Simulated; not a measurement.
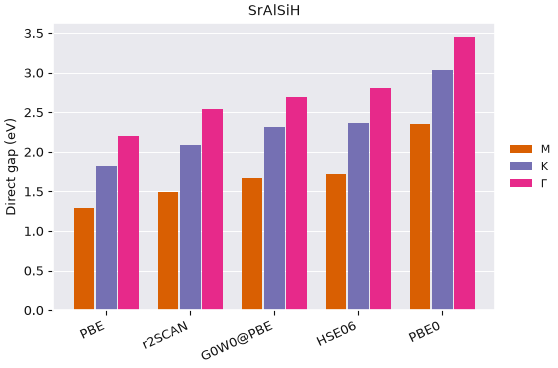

Direct gap at each named k point, by several methods on one cell of SrAlSiH, space group P3m1 (No. 156), 4 atoms in the cell, relaxed with r2SCAN; a = 4.219 Å, c = 4.967 Å (hexagonal axes). All runs are without spin-orbit coupling and carry no moments. The names follow the standardised cell of this lattice; in reduced coordinates of the cell that was run, M is (0.5, 0, 0) and K is (0.333, 0.333, 0). The smallest gap is indirect or lies off these points.

Does G0W0@PBE open these direct gaps by one amount over PBE?

The shifts are +0.38 eV at M, +0.49 eV at K and +0.50 eV at Γ, and at points that aren't plotted +0.67 eV (A) and +0.54 eV (H): over the named points that both runs hold, a spread of 0.29 eV on a mean of 0.52 eV, so one shift doesn't describe them.

How do the methods rank at M?

From low to high: PBE 1.29, r2SCAN 1.49, G0W0@PBE 1.67, HSE06 1.72, PBE0 2.35 eV. Too close to rank are G0W0@PBE against HSE06.

```
  method  program  M (eV)  K (eV)  Γ (eV)
     PBE  unnamed    1.29    1.82    2.20
  r2SCAN  unnamed    1.49    2.09    2.54
G0W0@PBE  unnamed    1.67    2.31    2.70
   HSE06  unnamed    1.72    2.37    2.81
    PBE0  unnamed    2.35    3.03    3.45
```

Settings. PBE: built-in PAW set, 12×12×6 k mesh, 420 eV cutoff, Fermi-Dirac smearing of 0.02 eV. r2SCAN: built-in PAW set, 12×12×6 k mesh, 500 eV cutoff, fixed occupations. G0W0@PBE: PBE, built-in PAW set, 6×6×4 k mesh, 420 eV cutoff, fixed occupations, G0W0 with empty bands 228, screening cutoff 120 eV and frequency treatment contour deformation. HSE06: built-in PAW set, 6×6×4 k mesh, 420 eV cutoff, fixed occupations. PBE0: built-in PAW set, 6×6×4 k mesh, 420 eV cutoff, fixed occupations.

These are five of the 7 methods that were run on this cell. The cell comes from a database of computed structures, and whether it is the stable form of this composition wasn't checked. r2SCAN, HSE06 and PBE0: the PAW data sets were made with another functional. LDA, GGA and most meta-GGA functionals understate gaps. HSE06 and PBE0: the k mesh is thin for exact exchange. G0W0@PBE: the GW screening of so narrow a gap isn't settled on this k mesh. G0W0@PBE: the k mesh is thin for GW. Over all k points computed the smallest gap is 0.67 eV in PBE, 0.89 eV in r2SCAN, 1.15 eV in G0W0@PBE, 1.13 eV in HSE06 and 1.75 eV in PBE0. The names follow the standardised cell of this lattice; in reduced coordinates of the cell that was run, A is (0, 0, 0.5) and H is (0.333, 0.333, 0.5). The GW values are at finite bands, cutoffs and mesh, short of the basis limit.

Cost: 5 timed runs behind this (inputs of 4 atoms) took 2.2 s to 6 min of wall time each (median 43 s), on 2 to 4 threads of AMD EPYC 9B14 (Zen 4) or Arm Neoverse V1. For example: PBE single point, 2.2 s on 4 threads; r2SCAN single point, 5.4 s on 4 threads; HSE06 single point, 43 s on 4 threads; PBE0 single point, 84 s on 2 threads. Launch command of the longest: `dft run input.yaml --threads 2 --pin off --max-ram 2211MiB --backend cpu --events-out ev --progress --plain --runs-dir out`. This isn't a like-for-like benchmark. The hosts were shared, and the program was a development build.
